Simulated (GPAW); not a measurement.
The GPAW input:

```python
from ase import Atoms
from ase.dft.bandgap import bandgap
from ase.io import write
from ase.units import GPa
from gpaw import GPAW, PW

atoms = Atoms(['Hf', 'Hf', 'O', 'O', 'O', 'O'],
              cell=[[3.55801933, 0.0, 0.0],
                    [0.0, 3.55801933, 0.0],
                    [0.0, 0.0, 5.17186121]],
              scaled_positions=[[0.0, 0.0, 0.0],
                                [0.5, 0.5, 0.5],
                                [0.0, 0.5, 0.19720788],
                                [0.5, 0.0, 0.30279212],
                                [0.5, 0.0, 0.80279212],
                                [0.0, 0.5, 0.69720788]],
              pbc=True)

calc = GPAW(mode=PW(800),
            xc='MGGA_X_R2SCAN+MGGA_C_R2SCAN',
            kpts={'size': (5, 5, 4), 'gamma': True},
            occupations={'name': 'fermi-dirac', 'width': 0.05},
            nbands=43,
            convergence={'density': 1e-05, 'energy': 1e-05},
            maxiter=150,
            txt='gpaw.txt')
atoms.calc = calc
energy = atoms.get_potential_energy()
forces = atoms.get_forces()
stress = atoms.get_stress()
calc.write('gs.gpw')
write('result.traj', atoms)
print(f'Energy: {energy:.6f} eV')
print('Forces (eV/A):')
print(forces.round(4))
print('Stress (GPa):', (stress / GPa).round(3))
print('Fermi level:', round(calc.get_fermi_level(), 4), 'eV')
print(f'Gap: {bandgap(calc)[0]:.4f} eV, direct: {bandgap(calc, direct=True)[0]:.4f} eV')

path = atoms.cell.bandpath('GXMGZRAZ,XR,MA', npoints=60, eps=1e-4)
bs_calc = calc.fixed_density(kpts=path, symmetry='off', nbands=61,
                             convergence={'bands': 'CBM+6.0', 'eigenstates': 1e-6}, txt='bands.txt')
bs = bs_calc.band_structure()
bs.write('bs.json')
print(f'Gap on the path: {bandgap(bs_calc)[0]:.4f} eV')
```

System: HfO₂, space group P4_2/nmc (No. 137), 6 atoms in the cell.

GPAW; r2SCAN, GPAW PAW data sets (gpaw-data 1.2.1), no spin polarisation, no spin-orbit coupling, 5×5×4 k mesh, 800 eV cutoff, Fermi-Dirac smearing of 0.05 eV.

What does the calculation give for the electronic structure? The path is Γ–X–M–Γ–Z–R–A–Z|X–R|M–A.

The material is gapped. The gap along this path is 5.30 eV and indirect, from the valence-band top at Z to the conduction-band bottom at Γ; the smallest direct gap is 5.38 eV, at Γ. At A the top valence band lies only 0.03 eV lower. Two bands meet at the valence-band top at Z: it is doubly degenerate (spin aside). The top valence band spans 1.0 eV and the lowest conduction band 1.2 eV. The direct gaps are 6.83 eV at M, 6.53 eV at A and 5.95 eV at Z.

The PAW data sets were made with another functional. Spin-orbit coupling is left out, which matters for Hf. LDA, GGA and most meta-GGA functionals understate gaps. The cell is at 4 GPa in this functional. The usual form of HfO2 is monoclinic.

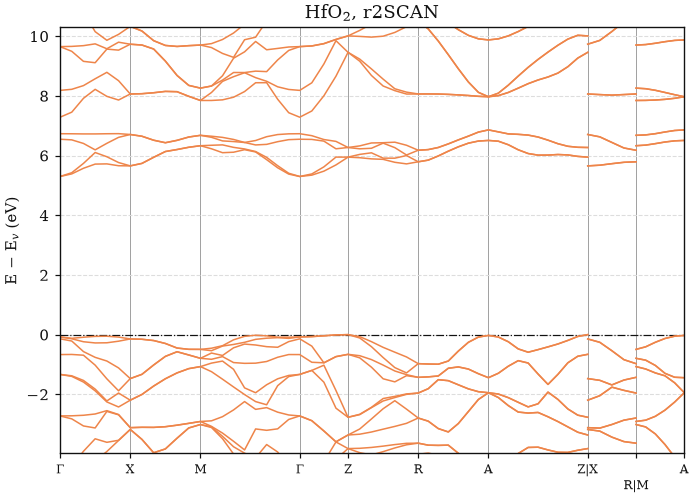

Band structure. Energies are counted from the top of the valence band.

Run time: the r2SCAN band structure behind this (6 atoms in its input) needed 3.5 min of wall time on one thread of Intel Xeon 6975P-C (Granite Rapids). The host was shared with other jobs, which can slow a run.
